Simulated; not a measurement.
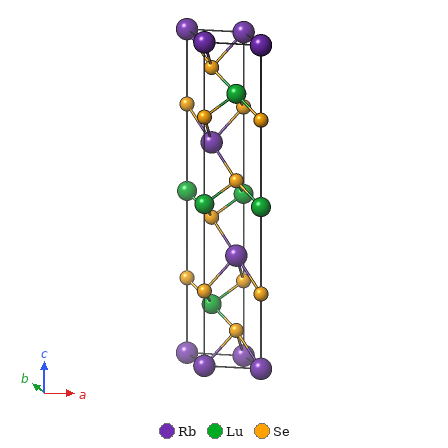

System: RbLuSe₂, space group R-3m (No. 166). The picture shows the conventional cell.

Input file:
```
crystal:
  lattice:
    - [2.0469157072, 1.1817873346, 7.8429345065]
    - [-2.0469157072, 1.1817873346, 7.8429345065]
    - [0.0, -2.3635746692, 7.8429345065]
  atoms:
    - { symbol: Rb, position: [0.0, 0.0, 0.0] }
    - { symbol: Lu, position: [0.5, 0.5, 0.5] }
    - { symbol: Se, position: [0.2314161561, 0.2314161561, 0.2314161561] }
    - { symbol: Se, position: [0.7685838439, 0.7685838439, 0.7685838439] }
kpoints:
  mp_grid: { grid: [6, 6, 6] }
hamiltonian:
  xc: pbesol
scf:
  occupations: { method: fixed }
phonons:
  method: dfpt
  dielectric: true
  qpoints: [[0, 0, 0]]
  rigid_motions: translations
```

Run as:
```bash
dft run input.yaml --threads 2 --pin off --max-ram 2211MiB --backend cpu --events-out ev --progress --plain --runs-dir out
```

Method: perturbation theory at the zone centre of a relaxed insulator, optical modes (intensities summed over a level), dielectric tensors and Born charges, a negative frequency is imaginary, spin-unpolarised plane waves. Level: PBEsol.

periodic directions 3; potentials PAW; wave cutoff 420 eV; k mesh 6×6×6.

What does the calculation give for the infrared spectrum of the zone-centre phonons?

The strongest infrared line is at 123.5 cm⁻¹, followed by 172.8 (13 % of it) and 108.3 (12 % of it).

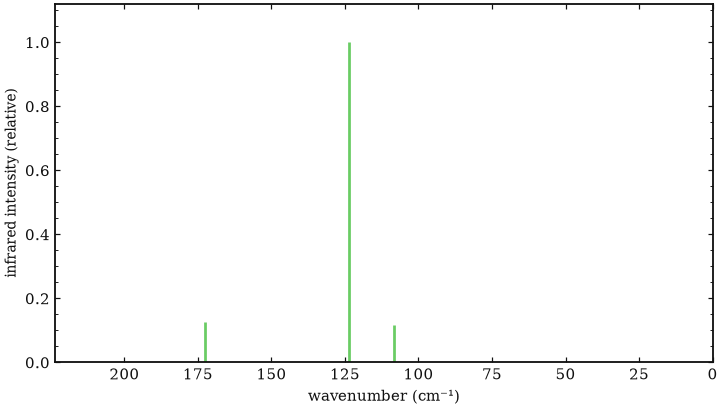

The spectrum is scaled to its strongest line. These are zero-field (TO) frequencies; inactive modes don't show.

Limits of the calculation: response not fully shown to be converged on the k mesh.

Cost: the PBEsol phonon run behind this needed 8.1 min (wall time) on 2 threads of Intel Xeon Platinum 8488C (Sapphire Rapids), with a peak memory of 1.8 GiB. The host was shared, and the program was a development build.
